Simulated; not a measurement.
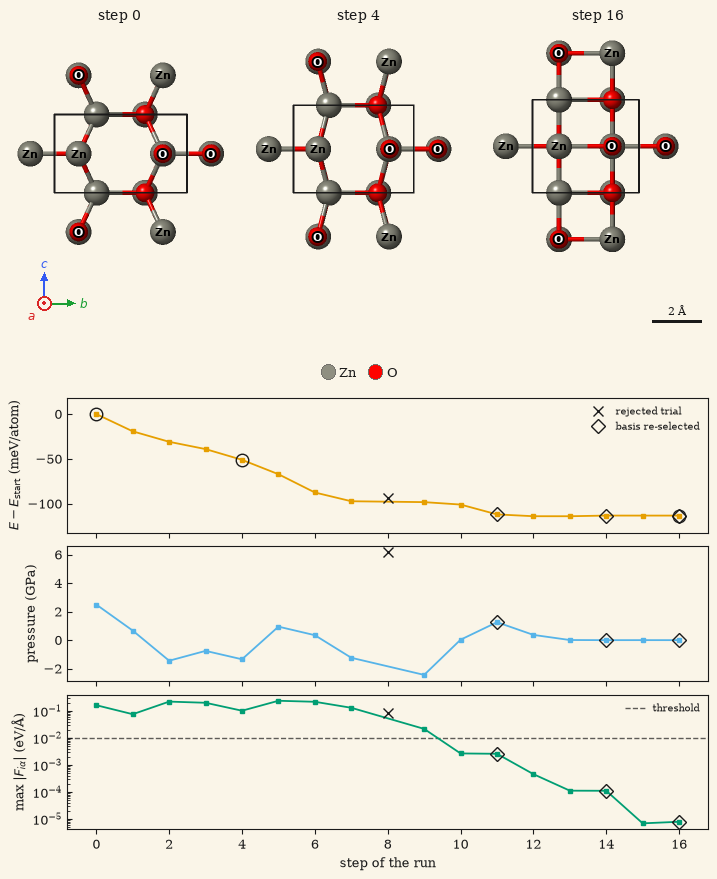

Frames of a relaxation of a crystal of ZnO (set up in P4_2/mnm), marked on the history of the run. A ball-and-stick model of the cell of the calculation, seen along the a axis.

Case: relaxed kmesh: [1, 1, 2] Gamma-centred.

These are results of DFT PBE, scalar-relativistic, plane waves, PAW, not measurements.

The input:
```yaml
crystal:
  lattice:
    - [5.51757007, 0.0, 0.0]
    - [0.0, 5.51757007, 0.0]
    - [0.0, 0.0, 3.25877877]
  atoms:
    - { symbol: Zn, position: [0.18197284, 0.18197284, 0.5] }
    - { symbol: Zn, position: [0.81802716, 0.81802716, 0.5] }
    - { symbol: Zn, position: [0.68197284, 0.31802716, 0.0] }
    - { symbol: Zn, position: [0.31802716, 0.68197284, 0.0] }
    - { symbol: O, position: [0.81724723, 0.18275277, 0.5] }
    - { symbol: O, position: [0.18275277, 0.81724723, 0.5] }
    - { symbol: O, position: [0.68275277, 0.68275277, 0.0] }
    - { symbol: O, position: [0.31724723, 0.31724723, 0.0] }
basis:
  ecutwfc: 420
kpoints:
  mp_grid: { grid: [1, 1, 2] }
hamiltonian:
  xc: pbe
scf:
  occupations: { method: gaussian, width: 0.02 }
output:
  forces: true
  stress: true
  eigenvalues: true
relax:
  adjacent_minimum: "off"
  f_tol: 0.01
  max_steps: 60
  cell: { stress_tol: 0.05 }
```

Launched with:
```bash
dft run input.yaml --threads 2 --pin off --max-ram 5120MiB --backend cpu --events-out ev --progress --plain --runs-dir out
```

Q: What happens along the run?

A: After 12 accepted moves (16 points after the start) the energy has fallen by 113 meV per atom. Largest force component: 0.16 eV/Å at the start, under 0.0001 eV/Å at the end. The pressure goes from 2.50 to 0.00 GPa. The line search rejected the trial step at point 8 of the run, counted from 0. At 3 points the geometry stayed and the basis and grid were re-selected for the new cell (energy shift of 11.0 meV per atom at most each time). The largest moves relative to the cell, 0.43 Å, are those of Zn1, Zn2, Zn3 and Zn4. Zn3 goes along [1 −1 0]. Largest moves by element: Zn 0.43 Å, O 0.42 Å. Cell: a = b 5.518 → 4.433 Å (−19.7 %), c 3.259 → 3.872 Å (+18.8 %). Volume −23.3 %. Some distances before and after: Zn1–O5 3.505 → 2.216 Å, Zn1–O5 (another image) 2.012 → 2.216 Å, Zn1–O8 1.941 → 1.936 Å. New near contacts form: Zn1–O5 (3.51 → 2.22 Å), Zn1–O6 (3.51 → 2.22 Å), Zn2–O5 (3.51 → 2.22 Å), Zn2–O6 (3.51 → 2.22 Å). Among the angles between lasting bonds that change: O7–Zn2–O7 114.1° → 180.0°, Zn2–O7–Zn2 114.1° → 180.0°, Zn2–O7–Zn3 112.7° → 90.0°. The space group (tolerance 0.01 Å) goes from P4_2/mnm (No. 136) to I4/mmm (No. 139). Energy changes below include the shifts from bases selected anew. From step 0 to 4: Zn atoms move most (0.17 Å), volume −8.0 %, energy −51.0 meV per atom. From step 4 to 16: O atoms move most (0.31 Å), volume −16.7 %, energy −62.2 meV per atom.

Run time: the PBE cell relaxation behind this (8 atoms in its input) took 13 s of wall time on 2 threads of Intel Xeon at 2.7 GHz, with a peak memory of 0.37 GiB. The host was shared, so the time is rough. The program was a development build.
